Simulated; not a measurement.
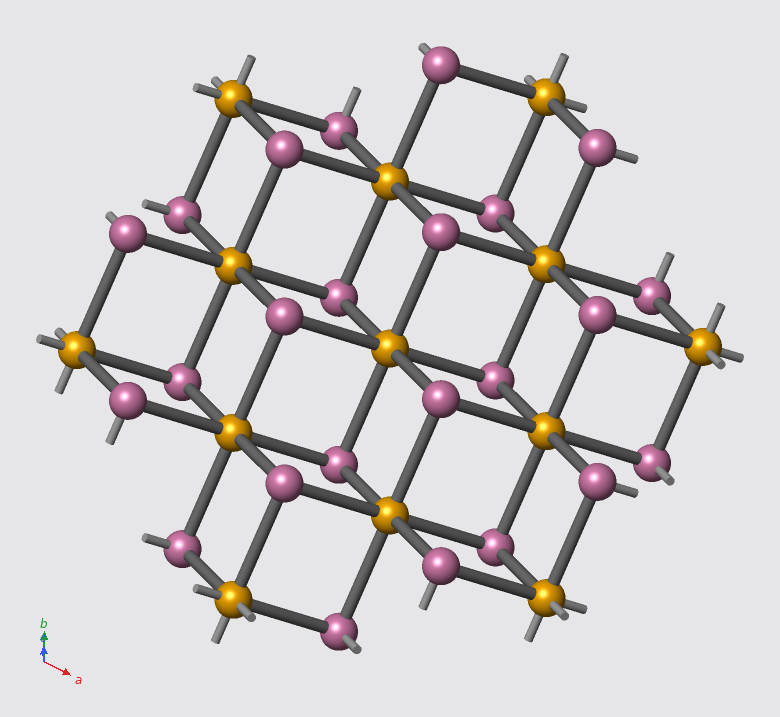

The picture shows a finite piece of the underlying net of a crystal structure, nodes on the atoms' positions. Nodes are coloured by topological kind. One layer is drawn. Short stubs are edges that leave the cut-out.

Classify the net: periodicity, connectivity, name.

A binodal (3,6)-connected, two-periodic (layers) net. It is the kgd net, known from the layers of CdI2 (1T type).

Give point symbol and coordination sequence of each kind of node.

3-connected node: 4^3, sequence 3, 12, 9, 24, 15, 36; 6-connected node: 4^6.6^6.8^3, sequence 6, 6, 18, 12, 30, 18.

Origin of the net. Ag2O (space group P-3m1, No. 164). Coordinates: the end point of a relaxation with DFT PBEsol, scalar-relativistic, plane waves, PAW. Bonds are taken as Ag–O below 2.6 Å. Simplification: prune 0- and 1-connected atoms, fold 2-connected ones into links. Ag is a 3-connected node; O is a 6-connected node, in the ratio 2:1.

The PBEsol cell relaxation behind this (3 atoms in its input) needed 20 s of wall time on 4 threads of Arm Neoverse N1, with a peak memory of 0.41 GiB. The host was shared with other jobs. The program was a development build.
